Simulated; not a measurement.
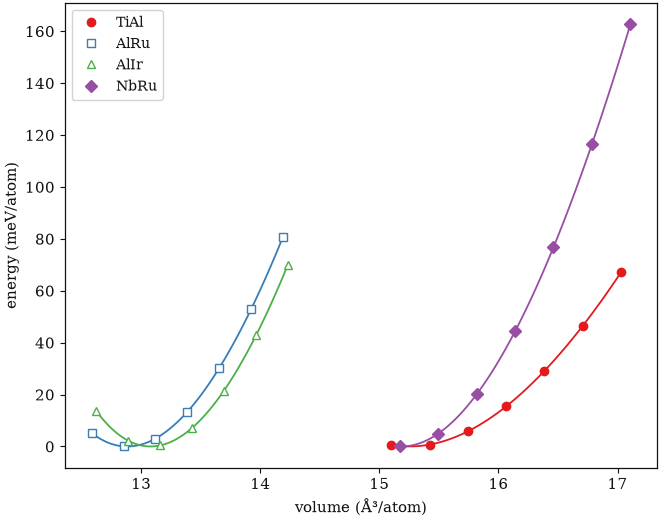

Plotted: energy against volume, with one curve for each compound, for AlIr, AlRu, NbRu and TiAl (all in space group Pm-3m (No. 221)).

How it was computed, with an electronic-structure code: all-electron LAPW DFT, no spin polarisation; energies at scaled volumes of the given cell, shape and fractions fixed, counted from the fit's minimum, third-order Birch-Murnaghan fit. Level: LDA.

occupations Fermi–Dirac; smearing width 0.05 eV; potentials all electron LAPW, scalar relativistic.

Settings that differ: TiAl: k mesh 8×8×8; AlRu: k mesh 9×9×9; AlIr: k mesh 9×9×9; NbRu: k mesh 8×8×8.

### Order the curves by fitted equilibrium volume, smallest first.

AlRu 12.882, AlIr 13.078, NbRu 15.188, TiAl 15.254 Å³/atom.

### Order the curves by fitted bulk modulus, smallest first.

TiAl 125.2, AlRu 232.0, AlIr 258.3, NbRu 265.5 GPa.

Keep in mind: the fit and the printed pressures may not fully agree, or the minimum may lie near the end of the range (NbRu).

Cost: 4 timed runs behind this (LDA equation of state; inputs of 2 atoms) took 62 s to 3.3 min of wall time each, on one thread of Intel Xeon at 2.5 GHz (Skylake/Cascade Lake) or Intel Xeon at 2.7 GHz. The hosts were shared, and the program was a development build.
